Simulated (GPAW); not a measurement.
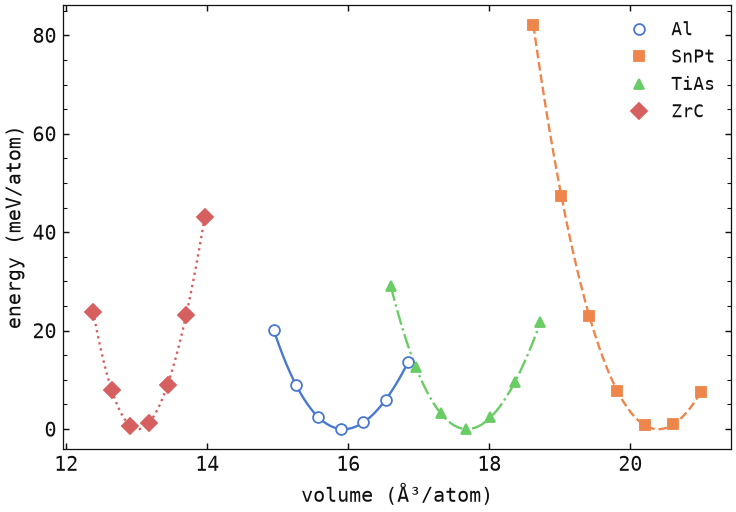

Calculation (GPAW 26.7.0): PAW DFT in plane waves, on a grid or in atomic orbitals, no spin polarisation; energies at scaled volumes of the given cell, shape and fractions fixed, counted from the fit's minimum, third-order Birch-Murnaghan fit. Level: r2SCAN.

occupations Fermi–Dirac; smearing width 0.05 eV; potentials GPAW PAW data sets (gpaw data 1.2.1).

**Figure.** Energy against volume, with one curve for each compound, for Al, SnPt, TiAs and ZrC (all in space group P6_3/mmc (No. 194)).

Settings that differ: Al: wave cutoff 600 eV, k mesh 9×9×3; SnPt: wave cutoff 600 eV, k mesh 5×5×4; TiAs: wave cutoff 600 eV, k mesh 7×7×4; ZrC: wave cutoff 800 eV, k mesh 7×7×4.

The fitted equilibrium volumes, smallest first, are ZrC 13.019, Al 15.935, TiAs 17.684, SnPt 20.395 Å³/atom. The fitted bulk moduli, smallest first, are Al 92.5, TiAs 125.9, SnPt 143.0, ZrC 226.3 GPa.

Note: coarse k mesh (SnPt); the fit and the printed pressures may not fully agree, or the minimum may lie near the end of the range; spin-orbit coupling left out, heavy elements (SnPt); the atomic fractions, and in a volume scan the shape, are frozen while scaling, which makes layered, chain and framework solids too stiff.

Cost: 4 timed runs behind this (r2SCAN equation of state; inputs of 4 atoms) took 3.9 to 7.6 min of wall time each, on 1 to 4 threads or MPI ranks of Arm Neoverse V1 or Arm Neoverse V2. The hosts were shared, so the times are rough.
